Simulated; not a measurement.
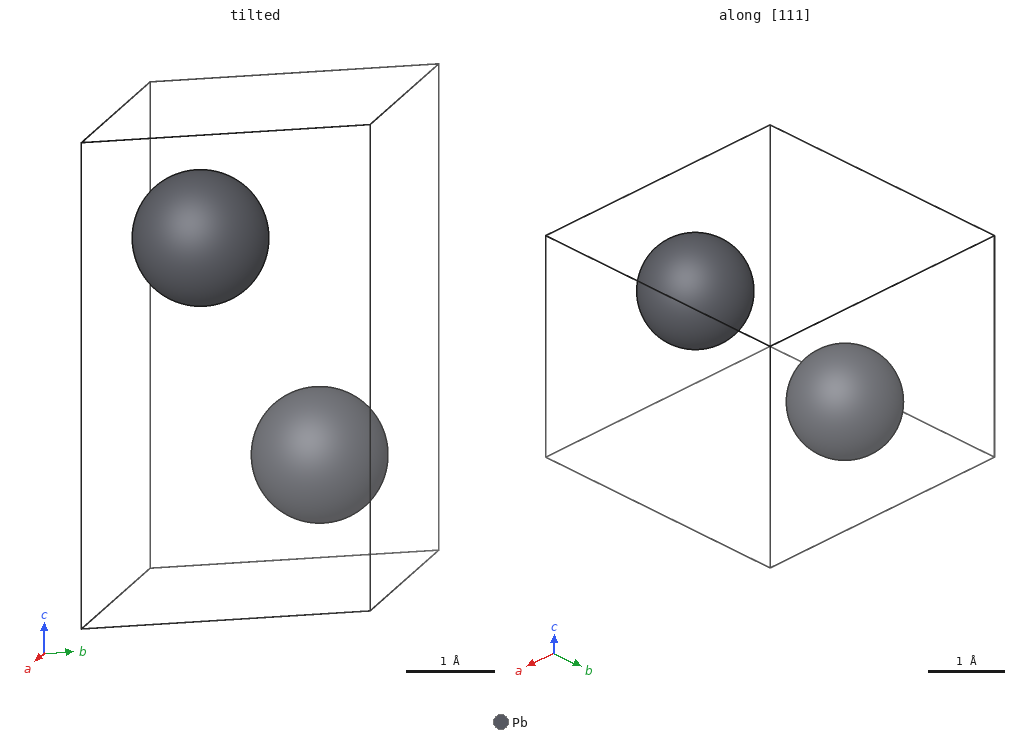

A spheres-only rendering, viewed slightly off an axis and along [111]. One conventional unit cell is framed, with atoms on its boundary repeated. Cell: a = 3.440 Å, b = 3.440 Å, c = 5.671 Å, α = 90.00°, β = 90.00°, γ = 120.00°.

Caption:

- The element is lead.
- The atoms follow space group P6_3/mmc (No. 194); the Bravais lattice is primitive hexagonal.
- In terms of structure types, this is hexagonal close-packed (Mg type).
- The cell holds two atoms.
- Each Pb has twelve Pb in an anticuboctahedral arrangement at about 3.4 Å.

Its origin is a structure listed in the Materials Project. Later steps of the study changed the cell or its atoms. It went into a calculation with the program.

At this level of theory the cell isn't at rest (compressed, at 5 GPa), so its distances can differ from those at equilibrium, the more so the softer the solid.

Run time: the PBE single point behind this (2 atoms in its input) took 11 s of wall time on one thread (processor not recorded). Command: `dft run input.yaml --threads 1 --pin off --max-ram 1331MiB --backend cpu --events-out ev --progress --plain --runs-dir out`. The program was a development build.
